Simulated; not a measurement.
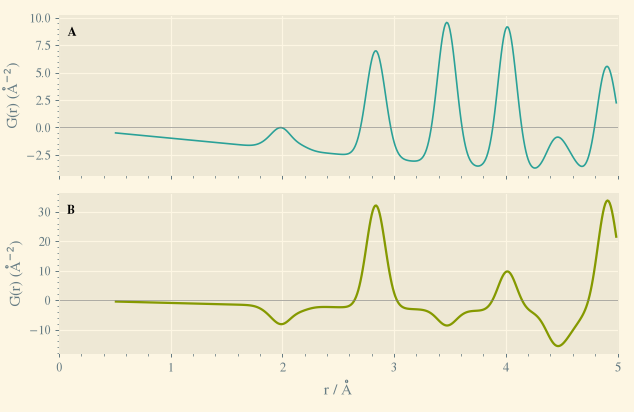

Two calculated pair distribution functions of the same structure of BaTiO3, one with X-ray weights (atomic numbers) and one with neutron weights (tabulated coherent scattering lengths, natural isotope mix where the element has one), both with peak width σ = 0.08 Å. It is based on coordinates from a relaxation with DFT, PAW plane waves, r2scan+U.

```yaml
crystal:
  lattice:
    - [3.99637, 0.00000, 0.00000]
    - [0.00000, 3.99637, 0.00000]
    - [0.00000, 0.00000, 4.04634]
  atoms:
    - { symbol: Ti, position: [0.50000, 0.50000, 0.50809] }
    - { symbol: O, position: [0.50000, 0.00000, 0.48368] }
    - { symbol: O, position: [0.00000, 0.50000, 0.48368] }
    - { symbol: O, position: [0.50000, 0.50000, 0.97412] }
    - { symbol: Ba, position: [0.00000, 0.00000, 0.99664] }
```

### Tell the X-ray curve from the neutron curve.

Curve B is the neutron PDF and A the X-ray PDF. The weight that changes most is that of O–O (first at 2.82–2.83 Å): 0.06 for X-rays, 0.84 for neutrons. The scattering length of Ti is negative, so pairs with the other elements point downwards in the neutron curve.

### Give the weight with which each partial g(r) enters the total (Faber–Ziman weights, summing to 1).

| pair | X-ray | neutron |
| --- | --- | --- |
| Ti–Ti | 0.05 | 0.03 |
| Ti–O | 0.10 | -0.33 |
| Ti–Ba | 0.24 | -0.10 |
| O–O | 0.06 | 0.84 |
| O–Ba | 0.26 | 0.49 |
| Ba–Ba | 0.30 | 0.07 |

Scattering lengths used: Ti -3.44 fm, O 5.80 fm, Ba 5.07 fm.

Run time: the run behind this (10 atoms in its input) needed 2 min on 2 threads of Arm Neoverse V1, with a peak memory of 0.76 GiB. Command: `dft run input.yaml --threads 2 --pin off --max-ram 4096MiB --backend cpu --events-out ev --progress --plain --runs-dir out`. The host was shared, so the time is rough. The program was a development build.
